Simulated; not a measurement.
System: CuAu (space group P4/mmm).

Calculation: all-electron LAPW DFT, no spin polarisation; energies at scaled volumes of the given cell, shape and fractions fixed, counted from the fit's minimum, third-order Birch-Murnaghan fit. All runs: no spin polarisation.

- k mesh: 9×9×7
- occupations: Fermi–Dirac
- smearing width: 0.05 eV
- potentials: all electron LAPW, scalar relativistic

Describe the result: the energy against volume, with one curve for each functional. The cases: PBEsol; LDA; r2SCAN.

The fitted equilibrium volumes, smallest first, are LDA 13.778, PBEsol 14.205, r2SCAN 14.519 Å³/atom. The fitted bulk moduli, smallest first, are r2SCAN 159.4, PBEsol 173.8, LDA 194.2 GPa.

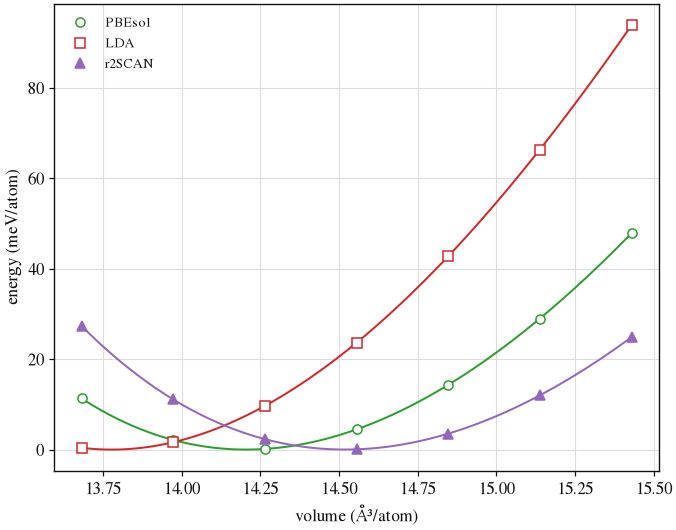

Caveats: spin-orbit coupling left out, heavy elements; the atomic fractions, and in a volume scan the shape, are frozen while scaling, which makes layered, chain and framework solids too stiff.

Timing: 3 timed runs behind this (inputs of 2 atoms) took 2.5 to 3.6 min of wall time each, on one thread of Arm Neoverse V2. The hosts were shared with other jobs. The program was a development build.
